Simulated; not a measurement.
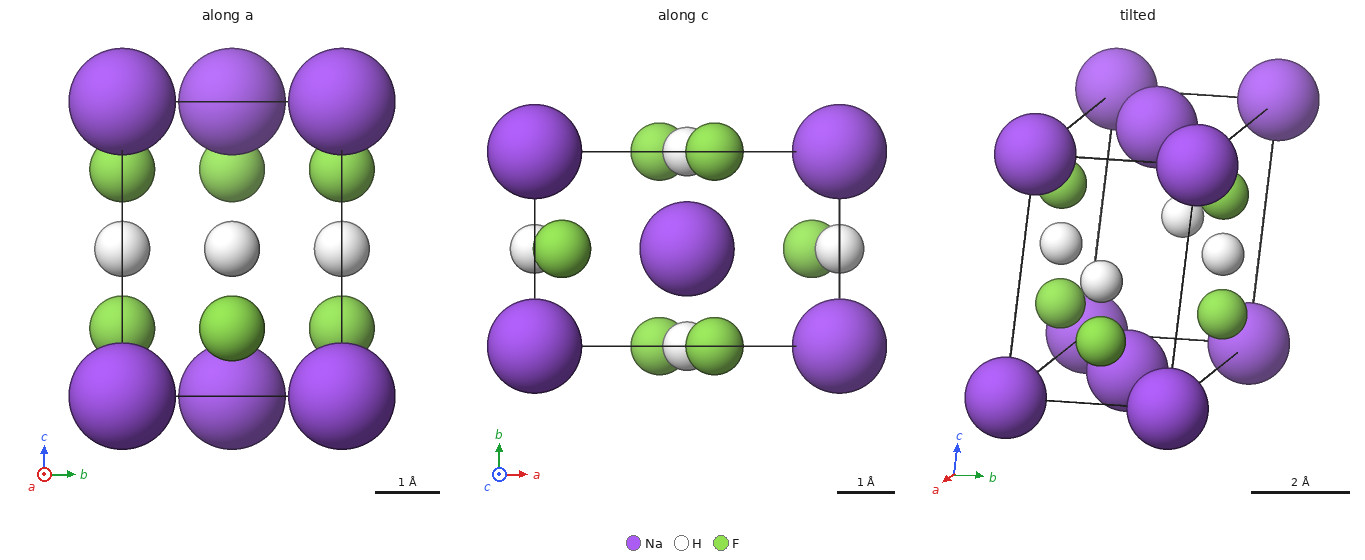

The figure gives a spheres-only picture of the atoms, viewed along the a axis, along the c axis and slightly off an axis. The lines enclose the conventional unit cell; boundary atoms appear with their images.

### Work out the formula from the picture.

NaHF2. The cell holds 2 Na, 2 H, 4 F, counting shared atoms by their share.

### What lattice type does the structure have?

Base-centred monoclinic.

### What space-group symmetry does the structure have?

C2/m (No. 12), with Na on 2a, H on 2d and F on 4i.

The structure was taken from a structure as deposited in the Crystallography Open Database. The cell was then strained or its atoms displaced on purpose. The program was used for an electronic-structure calculation on it.

At this level of theory the run's own cell isn't at rest (force components up to 2.3 eV/Å), so its distances can differ from those at equilibrium, the more so the softer the solid.

Time and hardware: the PBEsol single point behind this (4 atoms in its input) took 20 s (wall time) on one thread of Arm Neoverse V1, with a peak memory of 0.52 GiB. The host was shared with other jobs. The program was a development build.
